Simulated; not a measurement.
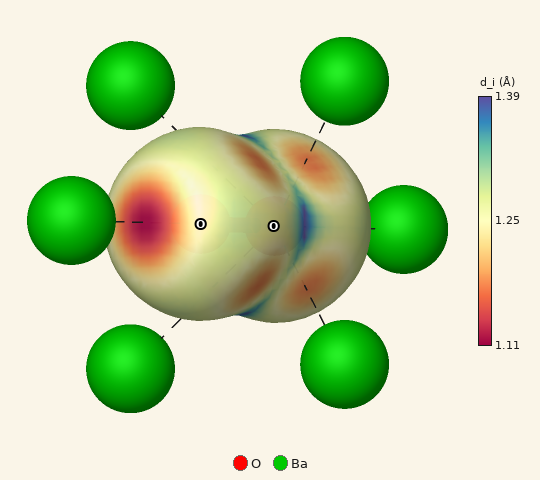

Hirshfeld surface computed for one O$_{2}$ unit (covalently bonded non-metal atoms) in BaO2 (I4/mmm, No. 139), coloured by d_i. Dashed lines lead to the closest neighbours outside.

The surface is where the fragment's share of the procrystal density (the sum of the densities of spherically averaged neutral Hartree-Fock atoms) equals one half. d_i and d_e are the distances from the surface to the nearest nucleus inside and outside. From Rb on the atoms have core potentials, so only their outer electrons count.

Origin of the cell: coordinates from a relaxation at a target pressure of 8 GPa with DFT PBE, scalar-relativistic, plane waves, PAW.

Space group I4/mmm (No. 139). a = 3.726 Å, b = 3.726 Å, c = 6.676 Å, α = 90.00°, β = 90.00°, γ = 90.00°
```tsv
atom	site	symmetry	x	y	z
Ba	2a	4/mmm	0.0000	0.0000	0.0000
O	4e	4mm	0.0000	0.0000	0.3893
```

**What is the shortest distance from the fragment to an atom outside it?**

O–Ba, 2.60 Å.

**How is the surface shared among contacts (nearest atom inside ··· nearest atom outside)?**

O···Ba 90 %, O···O 10 %. The surface faces 6 neighbours with more than 2 % of its area each: 6 Ba.

**Give the size and shape of the surface.**

It encloses about 14.5 Å³, has an area of about 31 Å² and a globularity of 0.94 (1 for a sphere).

Cost: the run behind this (3 atoms in its input) took 20 s (wall time) on one thread (processor not recorded). The program was a development build.
